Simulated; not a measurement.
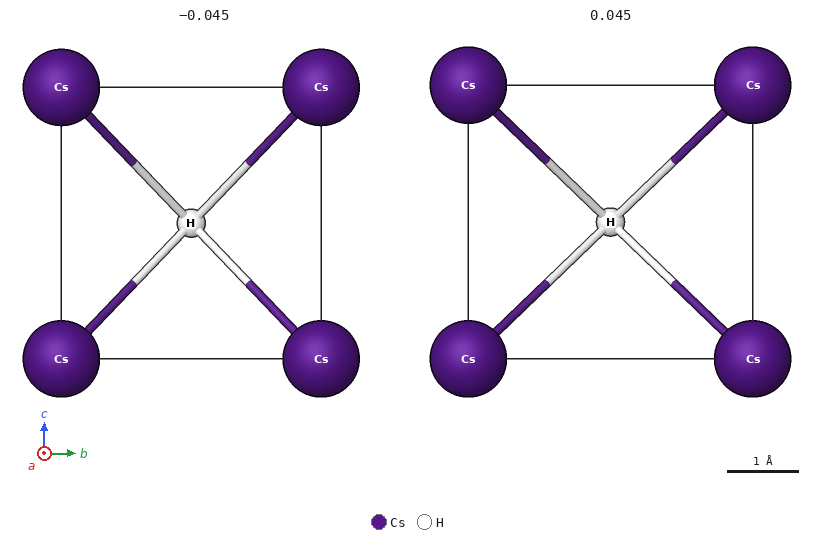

Solid CsH (set up in Pm-3m), under biaxial strain in the a–b plane (c relaxed, atoms fixed by symmetry), with energies (extrapolated to zero smearing) counted from the relaxed crystal, which is the row at zero. The picture shows the first and the last member. The picture is a ball-and-stick view of the cell of the calculation, seen along the a axis.

Computed with an electronic-structure code: DFT PBE, scalar-relativistic, plane waves, PAW. Settings: plane-wave cutoff 420 eV; k-point mesh 6 × 6 × 6; occupations gaussian; smearing width 0.02 eV; no spin polarisation; force threshold 0.008 eV/Å.

```csv
strain,energy (meV/atom),a (Å),c (Å),band gap (eV)
−0.045,15.27,3.680,3.846,2.51
−0.03,?,?,?,?
−0.015,1.61,3.796,3.850,2.65
0.0,0.00,3.854,3.854,2.61
0.015,1.36,3.912,3.860,2.53
0.03,5.37,3.969,3.866,2.45
0.045,11.75,4.027,3.877,2.37
```

Estimate the missing row from the others, and compare with the calculation.

A parabola through three neighbouring rows (−0.045, −0.015, 0.0) gives, with Lagrange weights, (0.3333)(15.27) + (1.0000)(1.61) + (−0.3333)(0.00) = 6.70 meV/atom. The calculation gives 6.56 meV/atom (a = 3.738 Å, c = 3.847 Å). The estimate is 0.14 meV/atom too high. For the gap a parabola through the rows −0.045, −0.015, 0.0 gives 2.62 eV, and the calculation 2.60 eV (semilocal gaps, lower than measured ones as a rule). From the first member to the last: Cs–H 3.236 → 3.445 Å.

The whole series:

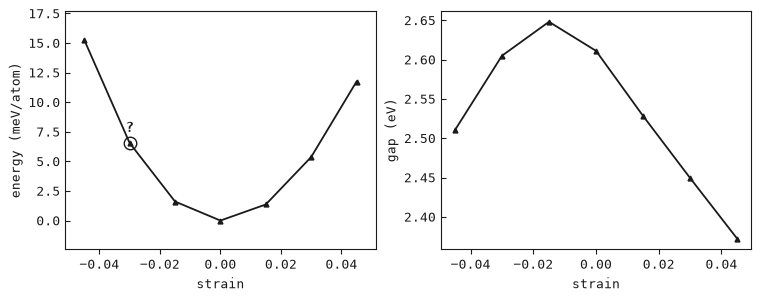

Wall time of the runs with 2 atoms in the input, where recorded: PBE single point, 0.56 s; PBE cell relaxation (6 runs), 3.3 to 4.6 s each. They ran on one thread (processor not recorded). Each time covers all that its run computed. The program was a development build.
